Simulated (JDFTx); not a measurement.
Electronic-structure run, with input and output: TlBiSe$_{2}$

- system: TlBiSe$_{2}$ (R-3m, 4 atoms in the cell)
- method: Kohn-Sham DFT of a periodic cell, LDA, PseudoDojo-SR-LDA-0.4.1-standard, no spin polarisation (JDFTx 1.7.0 (patched build))

The structure derives from a Materials Project entry.

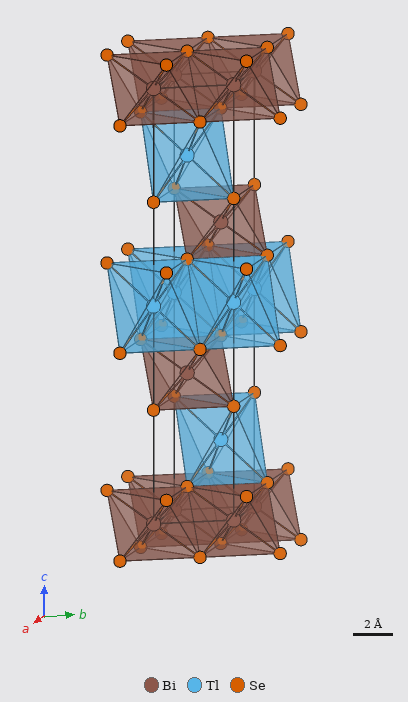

Fig. 1: The structure as given in the input (polyhedral view of the cell 3 times as large as that of the calculation, set on its symmetry axes, seen slightly off an axis; polyhedra are completed across the faces of the cell).

### Input file
```
lattice \
    4.0462139283    -4.0462139283     0.0000000000 \
    2.3360827007     2.3360827007    -4.6721654014 \
   14.3335361647    14.3335361647    14.3335361647
coords-type Lattice
ion Bi     0.0000000000     0.0000000000     0.0000000000 1
ion Tl     0.5000000000     0.5000000000     0.5000000000 1
ion Se     0.2611963700     0.2611963700     0.2611963700 1
ion Se     0.7388036300     0.7388036300     0.7388036300 1

ion-species pseudo/Bi.upf
ion-species pseudo/Tl.upf
ion-species pseudo/Se.upf
elec-cutoff 43 344
elec-ex-corr lda-PW
elec-smearing Fermi 0.0018374661
elec-n-bands 39
electronic-minimize nIterations 30 energyDiffThreshold 1e-06
davidson-band-ratio 1.3
forces-output-coords Cartesian
include path.kpoints
symmetries none
fix-electron-density run.$VAR

dump-name bands.$VAR
dump End Ecomponents EigStats BandEigs Kpoints Forces
```

### File path.kpoints
```
kpoint +0.0000000000 +0.0000000000 +0.0000000000 0.020000000000
kpoint +0.0714285714 +0.0000000000 +0.0000000000 0.020000000000
kpoint +0.1428571429 +0.0000000000 +0.0000000000 0.020000000000
kpoint +0.2142857143 +0.0000000000 +0.0000000000 0.020000000000
kpoint +0.2857142857 +0.0000000000 +0.0000000000 0.020000000000
kpoint +0.3571428571 +0.0000000000 +0.0000000000 0.020000000000
kpoint +0.4285714286 +0.0000000000 +0.0000000000 0.020000000000
kpoint +0.5000000000 +0.0000000000 +0.0000000000 0.020000000000
kpoint +0.5000000000 +0.0460937580 -0.0460937580 0.020000000000
kpoint +0.5000000000 +0.0921875160 -0.0921875160 0.020000000000
kpoint +0.5000000000 +0.1382812740 -0.1382812740 0.020000000000
kpoint +0.5000000000 +0.1843750321 -0.1843750321 0.020000000000
kpoint +0.8156249679 +0.5000000000 +0.1843750321 0.020000000000
kpoint +0.7761718469 +0.5000000000 +0.2238281531 0.020000000000
kpoint +0.7367187260 +0.5000000000 +0.2632812740 0.020000000000
kpoint +0.6972656050 +0.5000000000 +0.3027343950 0.020000000000
kpoint +0.6578124840 +0.5000000000 +0.3421875160 0.020000000000
kpoint +0.6183593630 +0.5000000000 +0.3816406370 0.020000000000
kpoint +0.5789062420 +0.5000000000 +0.4210937580 0.020000000000
kpoint +0.5394531210 +0.5000000000 +0.4605468790 0.020000000000
kpoint +0.5000000000 +0.5000000000 +0.5000000000 0.020000000000
kpoint +0.3333333333 +0.3333333333 +0.3333333333 0.020000000000
kpoint +0.1666666667 +0.1666666667 +0.1666666667 0.020000000000
kpoint +0.0000000000 +0.0000000000 +0.0000000000 0.020000000000
kpoint +0.0380208351 +0.0000000000 -0.0380208351 0.020000000000
kpoint +0.0760416702 +0.0000000000 -0.0760416702 0.020000000000
kpoint +0.1140625053 +0.0000000000 -0.1140625053 0.020000000000
kpoint +0.1520833405 +0.0000000000 -0.1520833405 0.020000000000
kpoint +0.1901041756 +0.0000000000 -0.1901041756 0.020000000000
kpoint +0.2281250107 +0.0000000000 -0.2281250107 0.020000000000
kpoint +0.2661458458 +0.0000000000 -0.2661458458 0.020000000000
kpoint +0.3041666809 +0.0000000000 -0.3041666809 0.020000000000
kpoint +0.3421875160 +0.0000000000 -0.3421875160 0.020000000000
kpoint +0.6578124840 +0.3421875160 +0.0000000000 0.020000000000
kpoint +0.6183593630 +0.3816406370 +0.0000000000 0.020000000000
kpoint +0.5789062420 +0.4210937580 +0.0000000000 0.020000000000
kpoint +0.5394531210 +0.4605468790 +0.0000000000 0.020000000000
kpoint +0.5000000000 +0.5000000000 +0.0000000000 0.020000000000
kpoint +0.6578124840 +0.6578124840 +0.1843750321 0.020000000000
kpoint +0.6380859235 +0.6380859235 +0.2238281531 0.020000000000
kpoint +0.6183593630 +0.6183593630 +0.2632812740 0.020000000000
kpoint +0.5986328025 +0.5986328025 +0.3027343950 0.020000000000
kpoint +0.5789062420 +0.5789062420 +0.3421875160 0.020000000000
kpoint +0.5591796815 +0.5591796815 +0.3816406370 0.020000000000
kpoint +0.5394531210 +0.5394531210 +0.4210937580 0.020000000000
kpoint +0.5197265605 +0.5197265605 +0.4605468790 0.020000000000
kpoint +0.5000000000 +0.5000000000 +0.5000000000 0.020000000000
kpoint +0.5000000000 +0.0000000000 +0.0000000000 0.020000000000
kpoint +0.6578124840 +0.1710937580 +0.1710937580 0.020000000000
kpoint +0.8156249679 +0.3421875160 +0.3421875160 0.020000000000
```

Machine: 2 threads of Intel Xeon (Sapphire Rapids), 176 GiB of memory available, shared host.

Command:
```bash
jdftx -c 2 -i bands.in -o bands.out
```

### Output
```
*************** JDFTx 1.7.0 (patched build) ***************

Input parsed successfully to the following command list (including defaults):
[... the input with its defaults ...]

---------- Initializing the Grid ----------
R =
[      4.04621     -4.04621            0  ]
[      2.33608      2.33608     -4.67217  ]
[      14.3335      14.3335      14.3335  ]
unit cell volume = 812.908
G =
[   0.776428   0.448271   0.146119  ]
[  -0.776428   0.448271   0.146119  ]
[ 2.80753e-18  -0.896542   0.146119  ]
Minimum fftbox size, Smin = [  128  128  128  ]
Chosen fftbox size, S = [  128  128  128  ]

---------- Initializing tighter grid for wavefunction operations ----------
R =
[      4.04621     -4.04621            0  ]
[      2.33608      2.33608     -4.67217  ]
[      14.3335      14.3335      14.3335  ]
unit cell volume = 812.908
G =
[   0.776428   0.448271   0.146119  ]
[  -0.776428   0.448271   0.146119  ]
[ 2.80753e-18  -0.896542   0.146119  ]
Minimum fftbox size, Smin = [  92  92  92  ]
Chosen fftbox size, S = [  96  96  96  ]

---------- Exchange Correlation functional ----------
Initalized Slater LDA exchange.
Initalized Perdew-Wang LDA correlation.

---------- Setting up pseudopotentials ----------
Width of ionic core gaussian charges (only for fluid interactions / plotting) set to 0

Reading pseudopotential file 'pseudo/Bi.upf':
  'Bi' pseudopotential, 'SLA  PW   NOGX NOGC' functional
  Generated using ONCVPSP code by D. R. Hamann
  15 valence electrons, 3 orbitals, 6 projectors, 1001 radial grid points, with lMax = 2
    5D    l: 2   occupation: 10.0   eigenvalue: -0.999159
    6S    l: 0   occupation:  2.0   eigenvalue: -0.542357
    6P    l: 1   occupation:  3.0   eigenvalue: -0.175243
  Core radius for overlap checks: 2.36 bohrs.

Reading pseudopotential file 'pseudo/Tl.upf':
  'Tl' pseudopotential, 'SLA  PW   NOGX NOGC' functional
  Generated using ONCVPSP code by D. R. Hamann
  13 valence electrons, 3 orbitals, 6 projectors, 1001 radial grid points, with lMax = 2
    5D    l: 2   occupation: 10.0   eigenvalue: -0.574157
    6S    l: 0   occupation:  2.0   eigenvalue: -0.361232
    6P    l: 1   occupation:  1.0   eigenvalue: -0.094660
  Core radius for overlap checks: 2.47 bohrs.

Reading pseudopotential file 'pseudo/Se.upf':
  'Se' pseudopotential, 'SLA  PW   NOGX NOGC' functional
  Generated using ONCVPSP code by D. R. Hamann
  16 valence electrons, 3 orbitals, 6 projectors, 1001 radial grid points, with lMax = 2
    3D    l: 2   occupation: 10.0   eigenvalue: -1.961952
    4S    l: 0   occupation:  2.0   eigenvalue: -0.642496
    4P    l: 1   occupation:  4.0   eigenvalue: -0.244581
  Core radius for overlap checks: 1.82 bohrs.

Initialized 3 species with 4 total atoms.

Folded 50 k-points by 1x1x1 to 50 k-points.

---------- Setting up k-points, bands, fillings ----------
No reducable k-points.
Computing the number of bands and number of electrons
Calculating initial fillings.
nElectrons:  60.000000   nBands: 39   nStates: 50

----- Setting up reduced wavefunction bases (one per k-point) -----
average nbasis = 10944.020 , ideal nbasis = 10948.089

---------- Setting up ewald sum ----------
Optimum gaussian width for ewald sums = 3.233442 bohr.
Real space sum over 2197 unit cells with max indices [  6  6  6  ]
Reciprocal space sum over 6859 terms with max indices [  9  9  9  ]

---------- Allocating electronic variables ----------
Reading n from file 'run.n' ... done
Initializing wave functions:  linear combination of atomic orbitals
Note: number of bands (39) exceeds available atomic orbitals (36)

----------- Band structure minimization -------------
Minimization will be done independently for each quantum number.

---- Minimization of quantum number:     0  [ +0.0000000 +0.0000000 +0.0000000 ]  0.040000000 ----
BandDavidson: Iter:   0  Eband: -0.446710618344671
BandDavidson: Iter:   1  Eband: -0.476542242447213  dEband: -2.983162e-02
BandDavidson: Iter:   2  Eband: -0.484403817374100  dEband: -7.861575e-03
BandDavidson: Iter:   3  Eband: -0.485988090203718  dEband: -1.584273e-03
[... 787 lines of inner loops ...]
BandDavidson: Iter:  12  Eband: -0.490919552280518  dEband: -1.058965e-06
BandDavidson: Iter:  13  Eband: -0.490920105905776  dEband: -5.536253e-07
BandDavidson: Converged (dEband<1.000000e-06)
	FillingsUpdate:  mu: +0.304095721  nElectrons: 60.000000
WARNING: these k-points are no uniform mesh, so that mu and the fillings of partly filled bands are only those of these points: take mu from the calculation that made the density or potential.

Dumping 'bands.eigStats' ...
	eMin: -1.437497 at state 23 ( [ +0.000000 +0.000000 +0.000000 ] spin 0 )
	HOMO: +0.301625 at state 23 ( [ +0.000000 +0.000000 +0.000000 ] spin 0 )
	mu  : +0.304096
	LUMO: +0.306554 at state 23 ( [ +0.000000 +0.000000 +0.000000 ] spin 0 )
	eMax: +0.661945 at state 47 ( [ +0.500000 +0.000000 +0.000000 ] spin 0 )
	HOMO-LUMO gap: +0.004930
	Optical gap  : +0.004930 at state 23 ( [ +0.000000 +0.000000 +0.000000 ] spin 0 )
Done!
```

### Summary

```json
{"quantity": "outcome", "value": "converged"}
{"quantity": "space group (tolerance 0.01 Å)", "value": "R-3m (166)"}
{"quantity": "electrons treated", "value": "60"}
{"quantity": "Fermi energy of the self-consistent step", "value": "8.275 eV"}
{"quantity": "gap on the band path", "value": "0.13 eV"}
{"quantity": "wall time", "value": "8.4 min (CPU time 14 min)"}
{"quantity": "peak memory", "value": "0.61 GiB"}
```

### Remarks

Points of doubt noted for this run: coarse mesh. Spin–orbit coupling is left out, which matters for Bi and Tl. The k-point mesh may be coarse for a cell of this size, so the results may not be converged.
